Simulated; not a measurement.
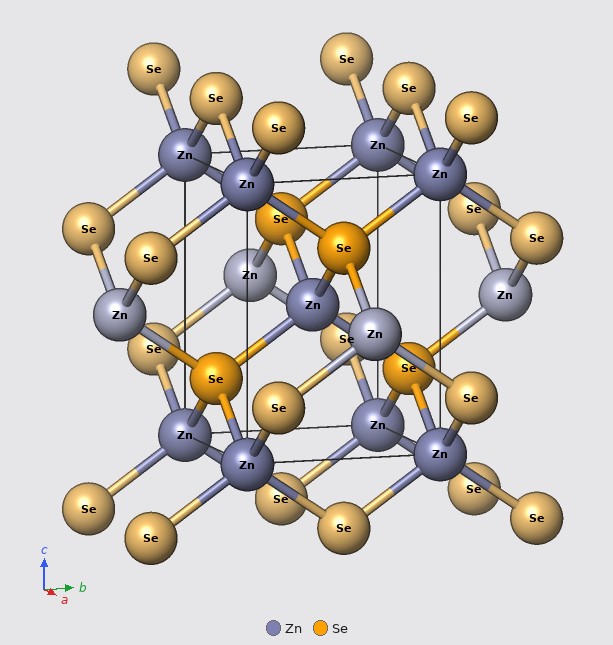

View slightly off an axis, drawn as a ball-and-stick model. Lines trace the edges of the conventional unit cell. Every bond is drawn to its end, so some atoms lie outside the box, in fainter colours.

ZnSe, space group Imm2 (No. 44), a = 3.953 Å, b = 4.059 Å, c = 5.665 Å, α = 90.00°, β = 90.00°, γ = 90.00°. The initial geometry was a structure based on an entry of the Crystallography Open Database. The cell was then strained or its atoms displaced on purpose. It went into a calculation with the program.

This one geometry was computed with an electronic-structure code (DFT, plane waves, PAW) at three levels of theory: r2SCAN, HSE06 and PBE. It was relaxed with r2SCAN and then strained.

Which level gives the highest pressure at this volume, and what does that say about its equilibrium volume?

Highest: PBE (2.2 GPa), which points to the largest equilibrium volume. Lowest, with the smallest volume: r2SCAN (0.0 GPa). Levels within 0.5 GPa of each other can't be told apart.

How does the band gap change with the level of theory?

PBE: a gap of 1.21 eV, direct; r2SCAN: a gap of 1.78 eV, direct; HSE06: a gap of 2.33 eV, direct.

Collect the results in a table.

| level | cutoff (eV) | k-mesh of the run's cell | gap (eV) | pressure (GPa) |
| --- | --- | --- | --- | --- |
| r2SCAN | 500 | 8×8×8 | 1.78 | 0.0 |
| HSE06 | 420 | 6×6×6 | 2.33 | 1.3 |
| PBE | 420 | 8×8×8 | 1.21 | 2.2 |

Gaps are taken on the k-mesh, the band path or extra points of each run.

Wall time of the runs with 2 atoms in the input: PBE single point, 0.75 s; r2SCAN single point, 1.9 s; HSE06 single point, 20 s. They ran on 4 threads of AMD EPYC 9R45 (Zen 5). Launch command: `dft run input.yaml --threads 4 --pin off --max-ram 5529MiB --backend cpu --events-out ev --progress --plain --runs-dir out`. Each time covers all that its run computed. The hosts were shared, so the times are rough. The program was a development build.
